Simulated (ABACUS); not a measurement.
**Electronic-structure run of MnS (part 2 of 3)**

Continued. System: MnS (4 atoms in the cell). Method: Kohn-Sham DFT of a periodic cell, PBEsol, SPMS ONCV 1.0 PBE, spin-polarised (ABACUS 3.10.1); cutoff 1319.75 eV, 6×6×3 k-mesh, fermi-dirac of 0.05 eV, collinear spins. The structure derives from a Materials Project entry.

Geometry of the input (Å; fractional positions):
```
3.9536  0.0000  0.0000
-1.9768  3.4239  0.0000
0.0000  0.0000  6.3425
Mn 0.6667  0.3333  0.4988
Mn 0.3333  0.6667  0.9988
S  0.3333  0.6667  0.6262
S  0.6667  0.3333  0.1262
```

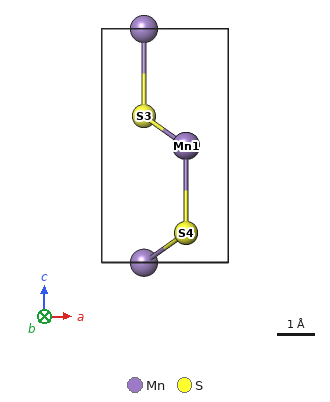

Fig. 1: The structure (ball-and-stick view of the cell of the calculation, along the b axis; atoms are numbered from 1 in the order of the input). An atom can appear more than once, as a periodic image.

**The program's output, continued**
```
 PW ALGORITHM --------------- ION=   1  ELEC=   4--------------------------------
          total magnetism (Bohr mag/cell) = 9.76942187454
       absolute magnetism (Bohr mag/cell) = 9.76993284248
                        nelec for spin up = 25.8847109373
                      nelec for spin down = 16.1152890627

 Density error is 0.00119404032476
                          Error Threshold = 2.17370450568e-05
----------------------------------------------------------
     Energy           Rydberg                 eV
----------------------------------------------------------
 E_KohnSham     -466.2317742331      -6343.4087182191
 E_Harris       -466.0331825861      -6340.7067402457
 E_Fermi        0.5719514602         7.7817988377
----------------------------------------------------------

 PW ALGORITHM --------------- ION=   1  ELEC=   5--------------------------------
          total magnetism (Bohr mag/cell) = 9.82475452688
       absolute magnetism (Bohr mag/cell) = 9.82524749288
                        nelec for spin up = 25.9123772634
                      nelec for spin down = 16.0876227366

 Density error is 0.000337610500674
                          Error Threshold = 2.8429531542e-06
----------------------------------------------------------
     Energy           Rydberg                 eV
----------------------------------------------------------
 E_KohnSham     -466.2319747816      -6343.4114468214
 E_Harris       -466.3484847726      -6344.9966465737
 E_Fermi        0.5757397522         7.8333411951
----------------------------------------------------------

 PW ALGORITHM --------------- ION=   1  ELEC=   6--------------------------------
          total magnetism (Bohr mag/cell) = 9.81438469237
       absolute magnetism (Bohr mag/cell) = 9.81489052597
                        nelec for spin up = 25.9071923462
                      nelec for spin down = 16.0928076538

 Density error is 3.79010236086e-05
                          Error Threshold = 8.03834525415e-07
----------------------------------------------------------
     Energy           Rydberg                 eV
----------------------------------------------------------
 E_KohnSham     -466.2320317850      -6343.4122223937
 E_Harris       -466.1846277562      -6342.7672574937
 E_Fermi        0.5754289430         7.8291124183
----------------------------------------------------------

 PW ALGORITHM --------------- ION=   1  ELEC=   7--------------------------------
          total magnetism (Bohr mag/cell) = 9.81845978448
       absolute magnetism (Bohr mag/cell) = 9.81896114796
                        nelec for spin up = 25.9092298922
                      nelec for spin down = 16.0907701078

 Density error is 4.88969905364e-06
                          Error Threshold = 9.02405324014e-08
----------------------------------------------------------
     Energy           Rydberg                 eV
----------------------------------------------------------
 E_KohnSham     -466.2320390823      -6343.4123216775
 E_Harris       -466.2172825655      -6343.2115489664
 E_Fermi        0.5759201272         7.8357953226
----------------------------------------------------------

 PW ALGORITHM --------------- ION=   1  ELEC=   8--------------------------------
          total magnetism (Bohr mag/cell) = 9.82006676025
       absolute magnetism (Bohr mag/cell) = 9.8205675209
                        nelec for spin up = 25.9100333801
                      nelec for spin down = 16.0899666199

 Density error is 1.65317850709e-06
                          Error Threshold = 1.16421406039e-08
----------------------------------------------------------
     Energy           Rydberg                 eV
----------------------------------------------------------
 E_KohnSham     -466.2320413965      -6343.4123531642
 E_Harris       -466.2406846134      -6343.5299501625
 E_Fermi        0.5761493622         7.8389142246
----------------------------------------------------------

 PW ALGORITHM --------------- ION=   1  ELEC=   9--------------------------------
          total magnetism (Bohr mag/cell) = 9.81966010228
       absolute magnetism (Bohr mag/cell) = 9.82016119163
                        nelec for spin up = 25.9098300511
                      nelec for spin down = 16.0901699489

 Density error is 1.90659207117e-07
                          Error Threshold = 3.93613930259e-09
----------------------------------------------------------
     Energy           Rydberg                 eV
----------------------------------------------------------
 E_KohnSham     -466.2320416041      -6343.4123559895
 E_Harris       -466.2383482503      -6343.4981623124
 E_Fermi        0.5762066881         7.8396941839
----------------------------------------------------------

 PW ALGORITHM --------------- ION=   1  ELEC=  10--------------------------------
          total magnetism (Bohr mag/cell) = 9.81936436718
       absolute magnetism (Bohr mag/cell) = 9.81986503127
                        nelec for spin up = 25.9096821836
                      nelec for spin down = 16.0903178164

 Density error is 2.31648031694e-08
                          Error Threshold = 4.53950493136e-10
----------------------------------------------------------
     Energy           Rydberg                 eV
----------------------------------------------------------
 E_KohnSham     -466.2320416715      -6343.4123569063
 E_Harris       -466.2309648448      -6343.3977059276
 E_Fermi        0.5761554402         7.8389969199
----------------------------------------------------------

 PW ALGORITHM --------------- ION=   1  ELEC=  11--------------------------------
          total magnetism (Bohr mag/cell) = 9.81940013697
       absolute magnetism (Bohr mag/cell) = 9.81990078382
                        nelec for spin up = 25.9097000685
                      nelec for spin down = 16.0902999315

 Density error is 3.93759492127e-09
                          Error Threshold = 5.51542932604e-11
----------------------------------------------------------
     Energy           Rydberg                 eV
----------------------------------------------------------
 E_KohnSham     -466.2320416851      -6343.4123570915
 E_KS(sigma->0) -466.2315580616      -6343.4057770555
 E_Harris       -466.2317482022      -6343.4083640518
 E_band         -51.5626238694       -701.5454884541
 E_one_elec     -285.6485315660      -3886.4476546299
 E_Hartree      154.3025353686       2099.3936968601
 E_xc           -79.8829387645       -1086.8631401829
 E_Ewald        -255.0021394762      -3469.4820990668
 E_entropy(-TS) -0.0009672471        -0.0131600718
 E_descf        0.0000000000         0.0000000000
 E_exx          0.0000000000         0.0000000000
 E_Fermi        0.5761671750         7.8391565802
----------------------------------------------------------

 charge density convergence is achieved
 final etot is -6343.4123571 eV
 EFERMI = 7.8391565802 eV
The vacuum level is 9.7573279385 eV

 STATE ENERGY(eV) AND OCCUPATIONS    NSPIN == 2
SPIN UP :
 1/14 kpoint (Cartesian) = 0.0000 0.0000 0.0000 (2342 pws)
       1       -73.7582     0.00925926
       2       -73.7580     0.00925926
       3       -42.8785     0.00925926
       4       -42.8785     0.00925926
       5       -42.8777     0.00925926
       6       -42.8777     0.00925926
       7       -42.8626     0.00925926
       8       -42.8584     0.00925926
       9       -6.26187     0.00925926
      10       -5.49224     0.00925926
      11        1.85326     0.00925926
      12        2.82966     0.00925926
      13        2.87120     0.00925926
      14        2.87120     0.00925926
      15        3.04394     0.00925926
      16        3.04394     0.00925926
      17        4.43939     0.00925926
      18        4.43939     0.00925926
      19        4.72079     0.00925926
      20        4.72079     0.00925926
      21        4.90537     0.00925926
      22        6.99078     0.00925926
      23        6.99078     0.00925926
      24        8.03889    0.000167416
      25        8.10616    4.41894e-05
      26        8.10616    4.41894e-05
      27        8.80303    3.93103e-11
      28        10.4557    1.73658e-25
      29        13.4307    2.50836e-51
      30        13.4307    2.50836e-51
      31        13.9344    1.05768e-55
      32        14.6573    5.55600e-62
      33        14.6573    5.55600e-62
      34        15.0693    1.46535e-65
      35        16.6642    2.05864e-79
      36        16.6642    2.05864e-79

 2/14 kpoint (Cartesian) = -0.042156 0.024339 0.0000 (2337 pws)
       1       -73.7582      0.0555556
       2       -73.7580      0.0555556
       3       -42.8791      0.0555556
       4       -42.8787      0.0555556
       5       -42.8784      0.0555556
       6       -42.8779      0.0555556
       7       -42.8622      0.0555556
       8       -42.8586      0.0555556
       9       -6.11747      0.0555556
      10       -5.42588      0.0555556
      11        2.05261      0.0555556
      12        2.63795      0.0555556
      13        2.85289      0.0555556
      14        2.92693      0.0555556
      15        2.93186      0.0555556
      16        3.12768      0.0555556
      17        4.35657      0.0555556
      18        4.44286      0.0555556
      19        4.64233      0.0555556
      20        4.74393      0.0555556
      21        4.98321      0.0555556
      22        6.20377      0.0555556
      23        6.61357      0.0555556
      24        7.17038      0.0555555
      25        7.78254      0.0420144
      26        7.87396      0.0184817
      27        9.91032    5.68590e-20
      28        11.3272    2.80784e-32
      29        12.7900    5.52244e-45
      30        13.8339    4.73303e-54
      31        13.8966    1.34961e-54
      32        14.5431    3.27174e-60
      33        14.7522    4.99822e-62
      34        15.2973    9.19841e-67
      35        15.7452    1.18439e-70
      36        16.3732    4.15816e-76

 3/14 kpoint (Cartesian) = -0.084312 0.048677 0.0000 (2353 pws)
       1       -73.7581      0.0555556
       2       -73.7580      0.0555556
       3       -42.8804      0.0555556
       4       -42.8798      0.0555556
       5       -42.8791      0.0555556
       6       -42.8782      0.0555556
       7       -42.8615      0.0555556
       8       -42.8591      0.0555556
       9       -5.78000      0.0555556
      10       -5.31458      0.0555556
      11        2.15451      0.0555556
      12        2.45898      0.0555556
      13        2.62582      0.0555556
      14        3.01622      0.0555556
      15        3.06917      0.0555556
      16        3.32956      0.0555556
      17        4.28854      0.0555556
      18        4.50117      0.0555556
      19        4.54807      0.0555556
      20        4.78485      0.0555556
      21        5.19032      0.0555556
      22        5.22922      0.0555556
      23        5.91255      0.0555556
      24        6.04060      0.0555556
      25        7.08200      0.0555555
      26        7.37041      0.0555508
      27        10.9664    3.81894e-29
      28        11.4873    1.14049e-33
      29        12.4451    5.47525e-42
      30        13.5985    5.24618e-52
      31        14.0190    1.16654e-55
      32        15.1114    3.79499e-65
      33        15.3637    2.44014e-67
      34        16.4286    1.37274e-76
      35        16.8286    4.60754e-80
      36        17.5799    1.37367e-86

 4/14 kpoint (Cartesian) = 0.12647 0.21905 0.0000 (2364 pws)
       1       -73.7580      0.0277778
       2       -73.7580      0.0277778
       3       -42.8810      0.0277778
       4       -42.8805      0.0277778
       5       -42.8793      0.0277778
       6       -42.8783      0.0277778
       7       -42.8609      0.0277778
       8       -42.8596      0.0277778
       9       -5.55448      0.0277778
      10       -5.29993      0.0277778
      11        2.00836      0.0277778
      12        2.19193      0.0277778
      13        2.88522      0.0277778
      14        3.04421      0.0277778
      15        3.15493      0.0277778
      16        3.46148      0.0277778
      17        4.42580      0.0277778
      18        4.64136      0.0277778
      19        4.68044      0.0277778
      20        4.81296      0.0277778
      21        4.92934      0.0277778
      22        5.05509      0.0277778
      23        5.39859      0.0277778
      24        5.52938      0.0277778
      25        6.63056      0.0277778
      26        7.09315      0.0277778
      27        11.1821    2.55268e-31
      28        11.3938    3.70431e-33
      29        12.0816    3.93236e-39
      30        13.9137    4.79454e-55
      31        14.2352    7.74065e-58
      32        15.3915    6.99662e-68
      33        15.5574    2.53497e-69
      34        17.7532    2.14490e-88
      35        18.5405        0.00000
      36        19.1969        0.00000

 5/14 kpoint (Cartesian) = -0.042156 0.073016 0.0000 (2352 pws)
       1       -73.7581      0.0555556
       2       -73.7580      0.0555556
       3       -42.8799      0.0555556
       4       -42.8795      0.0555556
       5       -42.8789      0.0555556
       6       -42.8782      0.0555556
       7       -42.8617      0.0555556
       8       -42.8590      0.0555556
       9       -5.87417      0.0555556
      10       -5.33727      0.0555556
      11        2.37169      0.0555556
      12        2.38509      0.0555556
      13        2.66717      0.0555556
      14        2.95401      0.0555556
      15        2.99026      0.0555556
      16        3.24768      0.0555556
      17        4.28928      0.0555556
      18        4.44395      0.0555556
      19        4.59246      0.0555556
      20        4.77024      0.0555556
      21        5.13831      0.0555556
      22        5.52164      0.0555556
      23        5.86495      0.0555556
      24        6.39619      0.0555556
      25        7.32728      0.0555536
      26        7.33495      0.0555532
      27        11.0794    3.98355e-30
      28        12.3418    4.31543e-41
      29        12.6030    2.32429e-43
      30        12.6461    9.82648e-44
      31        14.1592    7.07790e-57
      32        14.2507    1.13331e-57
      33        15.5192    1.08902e-68
      34        15.7582    9.13642e-71
      35        16.7073    5.20981e-79
      36        16.9875    1.92049e-81

 6/14 kpoint (Cartesian) = 0.12647 0.17037 0.0000 (2347 pws)
       1       -73.7580       0.111111
       2       -73.7580       0.111111
       3       -42.8806       0.111111
       4       -42.8803       0.111111
       5       -42.8795       0.111111
       6       -42.8786       0.111111
       7       -42.8609       0.111111
       8       -42.8596       0.111111
       9       -5.56348       0.111111
      10       -5.29514       0.111111
      11        2.21255       0.111111
      12        2.39806       0.111111
      13        2.81203       0.111111
      14        2.96501       0.111111
      15        3.07269       0.111111
      16        3.30796       0.111111
      17        4.34657       0.111111
      18        4.41087       0.111111
      19        4.68780       0.111111
      20        4.79345       0.111111
      21        4.98481       0.111111
      22        5.14021       0.111111
      23        5.40769       0.111111
      24        5.66772       0.111111
      25        6.56741       0.111111
      26        6.81726       0.111111
      27        11.7297    1.79028e-35
      28        12.0872    1.40521e-38
      29        12.2925    2.31608e-40
      30        13.7862    2.45735e-53
      31        14.0450    1.38808e-55
      32        15.1796    1.93693e-65
      33        15.6467    1.70098e-69
      34        16.6019    8.58073e-78
      35        17.7154    1.82591e-87
      36        18.2961        0.00000

[... levels at 22 further k points ...]

------------------------------------------------------------------------------------------
 TOTAL-FORCE (eV/Angstrom)
------------------------------------------------------------------------------------------
                       Mn1         0.0000000000         0.0000000000         0.2730419280
                       Mn2         0.0000000000         0.0000000000         0.2730419280
                        S1         0.0000000000         0.0000000000        -0.2730419280
                        S2         0.0000000000         0.0000000000        -0.2730419280
------------------------------------------------------------------------------------------

----------------------------------------------------------------
 TOTAL-STRESS (KBAR)
----------------------------------------------------------------
       -11.7171369413        -0.0000000002         0.0000000000
        -0.0000000002       -11.7171369413         0.0000000000
         0.0000000000         0.0000000000        12.7158902121
----------------------------------------------------------------
 TOTAL-PRESSURE: -3.572795 KBAR

 --------------------------------------------
 !FINAL_ETOT_IS -6343.4123570914534866 eV
 --------------------------------------------
```

**Standard output**
```
ABACUS v3.10.1

               Atomic-orbital Based Ab-initio Computation at UStc

 dft_functional readin is: pbesol
 dft_functional in pseudopot file is: PBE
 Please make sure this is what you need
 dft_functional readin is: pbesol
 dft_functional in pseudopot file is: PBE
 Please make sure this is what you need

%%%%%%%%%%%%%%%%%%%%%%%%%%%%%%%%%%%%%%%%%%%%%%%%%%%%%%%%%%%%%%%%%%%%%%%%%%%%%%%%%%%%%%%%%%%%%%%%%%%%%%%%%
 Warning: the number of valence electrons in pseudopotential > 7 for Mn: [Ar] 3d5 4s2
 Pseudopotentials with additional electrons can yield (more) accurate outcomes, but may be less efficient.
 If you're confident that your chosen pseudopotential is appropriate, you can safely ignore this warning.
%%%%%%%%%%%%%%%%%%%%%%%%%%%%%%%%%%%%%%%%%%%%%%%%%%%%%%%%%%%%%%%%%%%%%%%%%%%%%%%%%%%%%%%%%%%%%%%%%%%%%%%%%

 UNIFORM GRID DIM        : 48 * 48 * 75
 UNIFORM GRID DIM(BIG)   : 48 * 48 * 75
 ---------------------------------------------------------
 Self-consistent calculations for electrons
 ---------------------------------------------------------
 SPIN    KPOINTS         PROCESSORS  THREADS
 2       28              4           4
 ---------------------------------------------------------
 Use plane wave basis
 ---------------------------------------------------------
 ELEMENT NATOM       XC
 Mn      2
 S       2
 ---------------------------------------------------------
 Initial plane wave basis and FFT box
 ---------------------------------------------------------
 -------------------------------------------
 SELF-CONSISTENT :
 -------------------------------------------
 START CHARGE      : atomic
 ITER      TMAG       AMAG        ETOT/eV          EDIFF/eV         DRHO
 DA1      9.48e+00   9.48e+00  -6.34309245e+03   0.00000000e+00   1.3893e-01
 DA2      9.96e+00   9.96e+00  -6.34336994e+03  -2.77496695e-01   4.2463e-02
 DA3      9.82e+00   9.82e+00  -6.34340001e+03  -3.00660228e-02   9.1296e-03
 DA4      9.77e+00   9.77e+00  -6.34340872e+03  -8.71023469e-03   1.1940e-03
 DA5      9.82e+00   9.83e+00  -6.34341145e+03  -2.72860226e-03   3.3761e-04
 DA6      9.81e+00   9.81e+00  -6.34341222e+03  -7.75572330e-04   3.7901e-05
 DA7      9.82e+00   9.82e+00  -6.34341232e+03  -9.92838042e-05   4.8897e-06
 DA8      9.82e+00   9.82e+00  -6.34341235e+03  -3.14866884e-05   1.6532e-06
 DA9      9.82e+00   9.82e+00  -6.34341236e+03  -2.82526075e-06   1.9066e-07
 DA10     9.82e+00   9.82e+00  -6.34341236e+03  -9.16861370e-07   2.3165e-08
 DA11     9.82e+00   9.82e+00  -6.34341236e+03  -1.85106534e-07   3.9376e-09
----------------------------------------------------------------
 TOTAL-STRESS (KBAR)
----------------------------------------------------------------
       -11.7171369413        -0.0000000002         0.0000000000
        -0.0000000002       -11.7171369413         0.0000000000
         0.0000000000         0.0000000000        12.7158902121
----------------------------------------------------------------
 TOTAL-PRESSURE: -3.572795 KBAR
```
